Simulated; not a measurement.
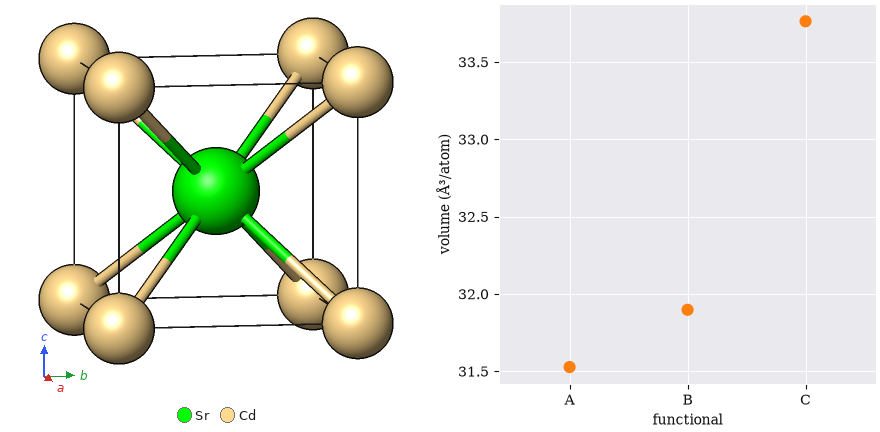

The picture above shows the volume by functional for SrCd, space group Pm-3m (No. 221). The labels are replaced by letters. In alphabetical order the cases are: PBE; PBE+D3(BJ); PBEsol. The conventional cell is drawn beside the plot.

Cell as given: a = 4.003 Å, b = 4.003 Å, c = 4.003 Å, α = 90.00°, β = 90.00°, γ = 90.00°; 2 atoms.

Method: volume and cell lengths of one structure relaxed by several density functionals; plane waves with PAW datasets, Γ-centred k mesh. All runs: no spin polarisation.

```
       setting     value
   occupations  Gaussian
smearing width    0.1 eV
```

The space group named is that of the starting cell.

Q: Which letter stands for which functional?

A: A: PBEsol (31.5 Å³/atom); B: PBE+D3(BJ) (31.9 Å³/atom); C: PBE (33.8 Å³/atom).

Cost: 3 of the runs behind this (inputs of 2 atoms) needed 20 to 22 s of wall time each, on one thread of Arm Neoverse V1. The hosts were shared with other jobs. The program was a development build.
